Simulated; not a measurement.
## Band-structure calculation, with input and output: La₂Fe₂S₂O₃

The run: band-structure calculation of La₂Fe₂S₂O₃ (9 atoms in the cell). Method and program: DFT PBE without spin polarisation, scalar-relativistic, plane waves, PAW, no spin polarisation.

The structure derives from a Materials Project entry.

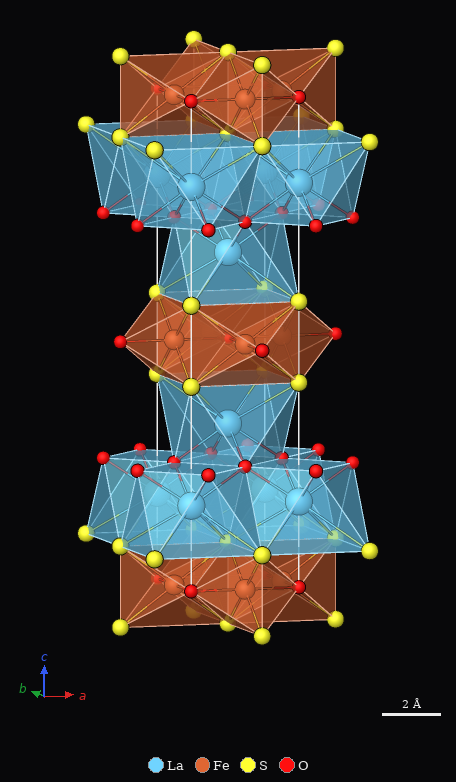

Fig. 1: The structure (polyhedral view of the cell 2 times as large as that of the calculation, set on its symmetry axes, seen slightly off an axis; polyhedra are completed across the faces of the cell).

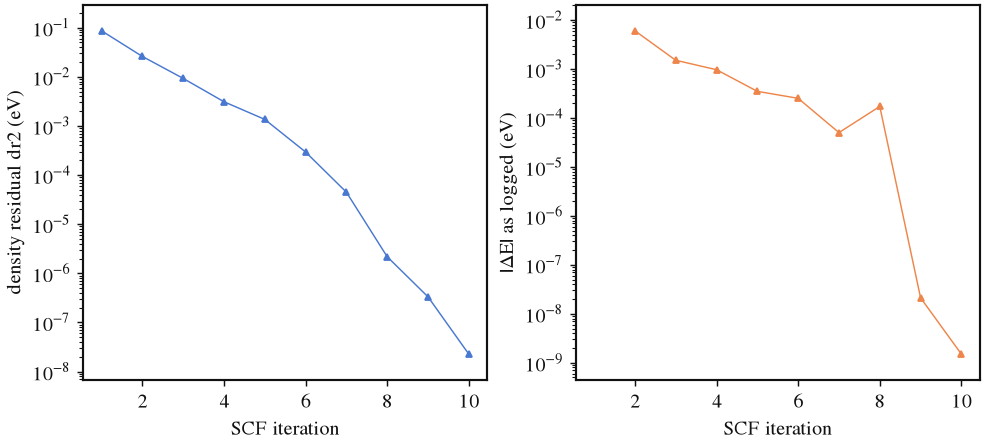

Fig. 2: Convergence of the self-consistent field: density residual dr2 and size of the energy change against the SCF iteration. The residual falls at every step.

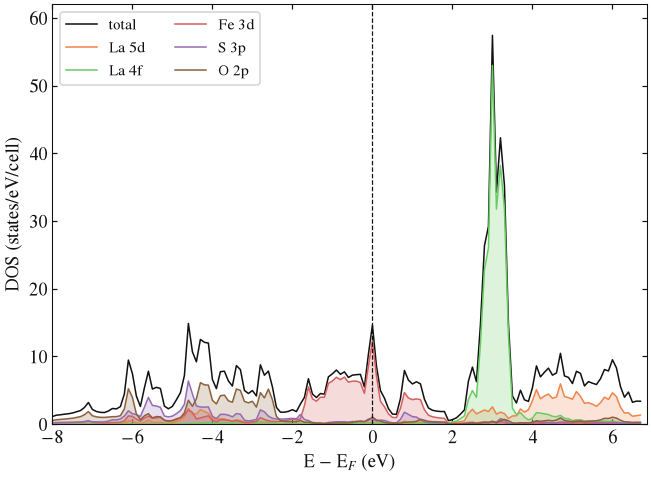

Fig. 3: Density of states (projected on Löwdin-orthogonalised atomic shells), with energies from the Fermi level. There are states at the Fermi level: a metal at this level of theory.

The input and output of the run follow.

### Input file
```yaml
crystal:
  lattice:
    - [-1.9676752286, 1.9676752286, 8.6072633246]
    - [1.9676752286, -1.9676752286, 8.6072633246]
    - [1.9676752286, 1.9676752286, -8.6072633246]
  atoms:
    - { symbol: La, position: [0.1747403191, 0.1747403191, 0.0] }
    - { symbol: La, position: [0.8252596809, 0.8252596809, 0.0] }
    - { symbol: Fe, position: [0.5, 0.0, 0.5] }
    - { symbol: Fe, position: [0.0, 0.5, 0.5] }
    - { symbol: S, position: [0.417306472, 0.417306472, 0.0] }
    - { symbol: S, position: [0.582693528, 0.582693528, 0.0] }
    - { symbol: O, position: [0.75, 0.25, 0.5] }
    - { symbol: O, position: [0.25, 0.75, 0.5] }
    - { symbol: O, position: [0.0, 0.0, 0.0] }
basis:
  ecutwfc: 420
  ecutrho_ratio: 4
kpoints:
  mp_grid: { grid: [10, 10, 10] }
  band_path:
    path:
      - [[0.0, 0.0, 0.0], [0.0, 0.0, 0.5], [0.25, 0.25, 0.25], [0.0, 0.5, 0.0], [0.0, 0.0, 0.0], [0.5, 0.5, -0.5], [0.26306522, 0.73693478, -0.26306522]]
      - [[-0.26306522, 0.26306522, 0.26306522], [0.0, 0.0, 0.0]]
      - [[0.0, 0.0, 0.5], [-0.02613044, 0.02613044, 0.5]]
      - [[0.5, 0.5, -0.02613044], [0.5, 0.5, -0.5]]
    npoints: 10
hamiltonian:
  xc: pbe
scf:
  occupations: { method: gaussian, width: 0.05 }
  n_extra_bands: 31
output:
  forces: true
  stress: true
  eigenvalues: true
  populations: true
  hubbard: { sites: [{ species: La, l: f }] }
  dos: { projected: true, de: 0.02, nscf_kmesh: { grid: [15, 15, 15] } }
  bader: false
```

Command:
```bash
dft run input.yaml --threads 2 --pin off --max-ram 5120MiB --backend cpu --events-out ev --progress --plain --runs-dir out
```

### What the program printed
```
basis.fft_grid_basis auto: the FFT boxes are laid along the combinations [[1, 0, 1], [0, 1, 1], [0, 0, 1]] of the cell's own vectors, 3.935, 3.935 and 9.046 Å long. The dense box has 27×27×64 points. Along the cell's own vectors, as sized, it would have 64×64×64, 5.62 times as many. Of the 16 symmetry operations that the crystal satisfies within crystal.symmetry.tolerance (time reversal apart; of a slab, those that keep its plane) the dense box along the cell's own vectors carries 16, and the one as laid loses 12 of those. basis.fft_grid_basis: typed keeps the cell's own vectors: state it where this run's energies or levels are differenced outside the engine with another run's, or held beside a run that keeps those vectors.
La: projections on atomic orbitals take those of the free atom [Kr 4d10] 4f0 5s2 5p6 5d1 6s2, of charge +0.00 (hamiltonian.pseudopotentials.projection_atoms); the dataset's partial waves leave at most 1.9e-5 of an orbital's norm unspanned inside its sphere
scf.n_extra_bands = 31 over 42 filled bands (N_el = 84.0): the run solves 73 bands
Engine: dft, x86_64-unknown-linux-gnu
Pseudopotentials: kind: paw
Pseudopotential: La, paw, valence charge 11, recommended cutoff 420 eV (normal), La.paw
Pseudopotential: Fe, paw, valence charge 16, recommended cutoff 420 eV (normal), Fe.paw
Pseudopotential: S, paw, valence charge 6, recommended cutoff 420 eV (normal), S.paw
Pseudopotential: O, paw, valence charge 6, recommended cutoff 420 eV (normal), O.paw
Functional definition: PBE
  parameter kappa = 0.804
  parameter beta = 0.06672455060314922
  exchange = pbe_x(kappa = kappa, mu = beta*pi^2/3)
  correlation = pbe_c(beta = beta)
Crystal: 9 atoms, lattice volume = 133.301 Å³
Basis set: ecut = 420 eV, 2593 PW (Γ), FFT grids on a1+a3, a2+a3, a3, exchange–correlation on 54×54×128 points (8 copies of the dense FFT grid, shifted against one another)
Bands: 73, of which v1, the nominal top of the filled ones, is band 42 counted from 1 (41 counted from 0)
Symmetry: 16 space group operations
Space group: I4/mmm (ITA 139), of the structure as read, at distance tolerance 5.1e-5 Å
k-points: 102 of 1000
Non-local potential: La, projectors of the file, l = 0: 3, l = 1: 2, l = 2: 2, l = 3: 3
Non-local potential: Fe, projectors of the file, l = 0: 3, l = 1: 2, l = 2: 3, l = 3: 1
Non-local potential: S, projectors of the file, l = 0: 2, l = 1: 2, l = 2: 2
Non-local potential: O, projectors of the file, l = 0: 2, l = 1: 2, l = 2: 1
PAW form: soft (Blöchl's): semilocal exchange-correlation on the pseudo side does not see the compensation charge
PAW one-centre angular grid: La, 590 points (default); XC on 64 Gauss nodes
PAW one-centre angular grid: Fe, 590 points (default); XC on 64 Gauss nodes
PAW one-centre angular grid: S, 110 points (default); XC on 64 Gauss nodes
PAW one-centre angular grid: O, 110 points (default); XC on 64 Gauss nodes
Initial density: superposition of atomic densities (neutral atoms: chi_scale 0, normalization atom), corrected by the library's trained network
Initial wavefunctions: pseudopotential atomic-orbital guess
Functional: x = pbe(κ = 0.804, μ = 0.2195149727645171), c = pbe(β = 0.06672455060314922)
SCF iter   1: F=—  HF=-24976.956644 eV  |F-HF|=—  |Δ(HF+E_count)|=         —  Δρ=7.40e-3  dr2=8.65e-2  ethr=1.77e-3  ⟨swp⟩=5.0  Hψ=26613  notcnv=0  defer=641
preconditioner: auto → Kerker (q_TF=auto, 2.526 Å⁻¹)  [metal: Δε(μ)=0.007 eV  Ē_g=11.578 eV  σ=0.050 eV  W_gap=0.08  n_scr=42 (ndim 8)  ℏωp=25.7 eV  f_vac=0.000  D(μ)=14.93/eV (n_scr^D=204)]
SCF iter   2: F=—  HF=-24976.950596 eV  |F-HF|=—  |Δ(HF+E_count)|=   6.05e-3  Δρ=2.74e-3  dr2=2.60e-2  ethr=1.03e-4  ⟨swp⟩=2.0  Hψ=9099  notcnv=0  defer=1871
SCF iter   3: F=—  HF=-24976.949082 eV  |F-HF|=—  |Δ(HF+E_count)|=   1.51e-3  Δρ=1.11e-3  dr2=9.29e-3  ethr=3.09e-5  ⟨swp⟩=1.3  Hψ=5012  notcnv=0  defer=1871
SCF iter   4: F=—  HF=-24976.948114 eV  |F-HF|=—  |Δ(HF+E_count)|=   9.68e-4  Δρ=8.42e-4  dr2=3.11e-3  ethr=1.11e-5  ⟨swp⟩=1.4  Hψ=5083  notcnv=0  defer=1871
SCF iter   5: F=—  HF=-24976.947764 eV  |F-HF|=—  |Δ(HF+E_count)|=   3.50e-4  Δρ=8.85e-4  dr2=1.36e-3  ethr=3.71e-6  ⟨swp⟩=1.6  Hψ=5135  notcnv=0  defer=1871
SCF iter   6: F=—  HF=-24976.947512 eV  |F-HF|=—  |Δ(HF+E_count)|=   2.52e-4  Δρ=3.03e-4  dr2=2.95e-4  ethr=1.62e-6  ⟨swp⟩=2.2  Hψ=6710  notcnv=0  defer=1871
SCF iter   7: F=—  HF=-24976.947461 eV  |F-HF|=—  |Δ(HF+E_count)|=   5.03e-5  Δρ=1.18e-4  dr2=4.49e-5  ethr=3.51e-7  ⟨swp⟩=2.1  Hψ=7282  notcnv=0  defer=1871
SCF iter   8: F=—  HF=-24976.947289 eV  |F-HF|=—  |Δ(HF+E_count)|=   1.72e-4  Δρ=4.29e-5  dr2=2.18e-6  ethr=5.34e-8  ⟨swp⟩=2.3  Hψ=9076  notcnv=0  defer=2060
SCF iter   9: F=—  HF=-24976.947289 eV  |F-HF|=—  |Δ(HF+E_count)|=   2.12e-8  Δρ=1.81e-5  dr2=3.33e-7  ethr=2.60e-9  ⟨swp⟩=2.3  Hψ=8774  notcnv=0  defer=2094
SCF iter  10: F=-24976.947289 eV  HF=-24976.947289 eV  |F-HF|=6.07e-9  |Δ(HF+E_count)|=   1.50e-9  Δρ=4.35e-6  dr2=2.27e-8  ethr=1.19e-10  ⟨swp⟩=9.8  Hψ=35389  notcnv=0
SCF 1 converged in 10 iterations: F = -24976.947289 eV  dr2 = 2.27e-8
  greatest PAW one-centre occupation: 1.001 electrons in one spin orbital (limit 2), on the Fe atom at site 3 (counted from 0), in its partial waves of l = 1
NSCF: frozen V_eff on 94 k-points
NSCF: frozen V_eff on 288 k-points
SCF converged after 10 iterations
Free energy (F): -24976.947289 eV
Harris-Foulkes:  -24976.947289 eV  (|F-HF|=6.07e-9)
Internal energy: -24976.930003 eV  (E = F + TS)
E sigma→0 (E₀):  -24976.938646 eV
Entropy (-TS):   -0.017286 eV (-1.921 meV/atom)
Fermi energy:    13.067552 eV
--- Per-component energies (eV) ---
  E_band       = -514.294401
  E_kinetic    = 1833.515963
  E_local      = -9315.677037  (includes V_loc(G=0)·N_el)
  E_nonlocal   = 835.850404
  E_hartree    = 4018.726635
  E_xc         = -933.226005
  E_vxc        = -1060.637219  (∫ρ·V_xc dr)
  E_paw        = -15242.670055  (= ΣΔE_a)
  E_vpaw       = -844.812420  (= ΣTr[D̂ρ^β])
  E_aug_tail   = 0.009155  (compensation charges beyond the density's cutoff)
  E_ewald      = -6173.459063
  E_smearing   = -0.017286  (= −TS)
  E_closure    = -0.000000  (closes the sum)
  Σ components = -24976.947289   (vs F -24976.947289, Δ=0.00e0)
--- Forces (eV/Å), atoms counted from 1 ---
  atom   1  La     0.00000000    -0.00000000     0.00623221
  atom   2  La     0.00000000     0.00000000    -0.00623221
  atom   3  Fe     0.00000000     0.00000000    -0.00000000
  atom   4  Fe     0.00000000     0.00000000    -0.00000000
  atom   5  S      0.00000000    -0.00000000    -0.00051154
  atom   6  S     -0.00000000    -0.00000000     0.00051154
  atom   7  O      0.00000000     0.00000000     0.00000000
  atom   8  O      0.00000000     0.00000000     0.00000000
  atom   9  O     -0.00000000     0.00000000     0.00000000
  max |Σ_I F_I| component: 2.49e-18 eV/Å
--- Stress (GPa, compression-positive) ---
       -0.014285       0.000000       0.000000
        0.000000      -0.014285       0.000000
        0.000000       0.000000       0.000222
  P = ⅓ Tr σ = -0.0094 GPa (-0.094 kbar)
--- Band table (eV; the first three rows and the last of 102) ---
  k-point 0: bands = ["-73.8760", "-73.8608", "-40.1783", "-40.1783", "-40.0805", "-40.0805", "-39.6780", "-39.6605", "-18.9961", "-18.7811", "-7.1400", "-6.3181", "-4.7984", "-2.8096", "-2.8096", "-2.6664", "-2.3727", "-2.3727", "-1.8182", "-0.4974", "0.0106", "6.8205", "7.0026", "7.0026", "7.7717", "8.1781", "8.1781", "8.3482", "8.5424", "8.9755", "8.9755", "9.7298", "9.7298", "10.2606", "10.6656", "10.6656", "11.5855", "11.9103", "11.9149", "12.2761", "12.2761", "12.4562", "13.1796", "13.7021", "14.0174", "14.0174", "14.2599", "15.2494", "15.8678", "16.0288", "16.0615", "16.0694", "16.0694", "16.1117", "16.1117", "16.1814", "16.2969", "16.2969", "16.3272", "16.3272", "16.6834", "16.9501", "17.1598", "17.1638", "17.3312", "17.6638", "18.1677", "19.0699", "19.2037", "19.2037", "20.0007", "20.5922", "20.6727"]
  k-point 1: bands = ["-73.8753", "-73.8615", "-40.1806", "-40.1705", "-40.0884", "-40.0790", "-39.6772", "-39.6614", "-18.9739", "-18.7787", "-7.0854", "-6.3356", "-5.1097", "-2.9874", "-2.6188", "-2.5210", "-2.4667", "-2.4295", "-1.4730", "-0.5965", "0.0141", "6.7547", "6.8039", "7.0641", "7.7417", "8.0319", "8.1834", "8.4491", "8.6378", "9.0690", "9.1823", "9.2379", "9.4930", "10.1851", "10.5424", "10.7858", "11.4225", "12.0237", "12.1927", "12.3066", "12.3077", "12.6472", "13.1567", "13.4872", "13.8655", "13.9280", "14.9163", "15.3916", "15.8526", "16.0069", "16.0099", "16.0681", "16.0692", "16.0741", "16.0967", "16.2633", "16.2867", "16.2905", "16.3024", "16.3369", "16.6415", "17.1814", "17.2952", "17.3496", "17.5691", "17.8624", "18.1741", "18.5560", "18.7245", "19.0445", "20.3668", "20.6124", "20.6930"]
  k-point 2: bands = ["-73.8733", "-73.8634", "-40.1873", "-40.1505", "-40.1082", "-40.0744", "-39.6749", "-39.6635", "-18.9153", "-18.7726", "-6.9424", "-6.3908", "-5.6734", "-3.1409", "-2.8153", "-2.5739", "-2.4569", "-1.8299", "-1.1334", "-0.7190", "0.0253", "6.1853", "6.6280", "7.2161", "7.2781", "8.2366", "8.2626", "8.4626", "8.6282", "8.7227", "9.0407", "9.3359", "9.6042", "9.8280", "10.5645", "10.9192", "11.1607", "12.0628", "12.2715", "12.3908", "12.4877", "13.0042", "13.1029", "13.5022", "13.9578", "14.1887", "15.5386", "15.6114", "15.7160", "15.9238", "15.9462", "16.0715", "16.0717", "16.0811", "16.1659", "16.2087", "16.2273", "16.3345", "16.3723", "16.3831", "16.4230", "17.4803", "17.5915", "17.8199", "17.8317", "18.0373", "18.2740", "18.7062", "18.7071", "19.0228", "19.9571", "20.5011", "20.7639"]
  k-point 101: bands = ["-73.8760", "-73.8608", "-40.1783", "-40.1783", "-40.0805", "-40.0805", "-39.6780", "-39.6606", "-18.9957", "-18.7817", "-7.1009", "-6.3800", "-4.7984", "-2.8098", "-2.8098", "-2.6621", "-2.3724", "-2.3724", "-1.3590", "-1.2156", "0.3006", "6.4577", "6.9739", "6.9739", "8.1902", "8.3603", "8.3864", "8.3864", "8.6673", "8.6673", "8.9241", "10.1103", "10.1103", "10.2607", "10.3766", "10.3766", "10.7937", "11.7987", "11.9683", "12.2669", "12.2669", "12.4405", "13.1796", "13.7651", "14.1289", "14.1289", "14.8235", "14.8779", "15.8606", "15.9936", "15.9936", "16.0827", "16.0935", "16.1360", "16.1360", "16.1989", "16.2033", "16.2033", "16.3859", "16.3859", "16.6338", "16.9054", "17.1497", "17.3802", "17.8758", "18.0425", "18.1996", "18.2142", "19.2920", "19.4182", "19.4182", "20.0174", "20.0174"]
--- Löwdin populations: 9 sites ---
  site symbol       q [e]
     0     La     10.3064
     1     La     10.3064
     2     Fe     15.4126
     3     Fe     15.4126
     4      S      6.2723
     5      S      6.2723
     6      O      6.4730
     7      O      6.4730
     8      O      6.6525
  spilling = 0.004988 (of n_electrons = 84.000000)
--- Occupation matrices: 2 shells (Löwdin-built; ε = 2.00e-2, provisional) ---
  La0 f_4F: site group C4v (4mm)
  La0 f_4F -      Tr n = 0.1642  λ = 0.018 0.018 0.020 0.022 0.023 0.023 0.041  [7× z3 0.14 E(0.57)]
  La1 f_4F: site group C4v (4mm)
  La1 f_4F -      Tr n = 0.1642  λ = 0.018 0.018 0.020 0.022 0.023 0.023 0.041  [7× z3 0.14 E(0.57)]
  Tr n, λ and their labels are of the run-group-symmetrised matrices; stabiliser: 32 of 32 elements of G0×{1,Θ} (closed), max defect 8.3e-17 at τ = 4.2e-3
```

### File populations.tsv
```
# site	symbol	l	j	q
# orbitals = lowdin
# n_electrons = 84.000000
# spilling = 0.004988
# projection_atom_La: [Kr 4d10] 4f0 5s2 5p6 5d1 6s2
0	La	0_5S	-	1.932656
0	La	0_6S	-	0.369661
0	La	1_5P	-	5.934041
0	La	2_5D	-	1.741574
0	La	3_4F	-	0.328481
1	La	0_5S	-	1.932656
1	La	0_6S	-	0.369661
1	La	1_5P	-	5.934041
1	La	2_5D	-	1.741574
1	La	3_4F	-	0.328481
2	Fe	0_3S	-	1.986898
2	Fe	0_4S	-	0.483282
2	Fe	1_3P	-	5.996588
2	Fe	2_3D	-	6.945783
3	Fe	0_3S	-	1.986898
3	Fe	0_4S	-	0.483282
3	Fe	1_3P	-	5.996588
3	Fe	2_3D	-	6.945783
4	S	0_3S	-	1.704071
4	S	1_3P	-	4.568273
5	S	0_3S	-	1.704071
5	S	1_3P	-	4.568273
6	O	0_2S	-	1.674931
6	O	1_2P	-	4.798021
7	O	0_2S	-	1.674931
7	O	1_2P	-	4.798021
8	O	0_2S	-	1.764727
8	O	1_2P	-	4.887760
```

### Results in brief

```csv
quantity,value
outcome,converged
space group (tolerance 0.01 Å),I4/mmm (139)
electrons treated,84
free energy,−24976.9473 eV
Fermi energy,13.068 eV
gap on the k-point mesh,none (metallic)
pressure,−0.01 GPa
largest force (length of the vector),0.006 eV/Å
hardware,"2 threads of Intel Xeon @ 2.50GHz (Skylake/Cascade Lake), 189 GiB of memory available, shared host"
wall time,2.9 min (CPU time 5.6 min)
peak memory,1.7 GiB
```

The run has no spin polarisation, so a magnetic state may lie lower.
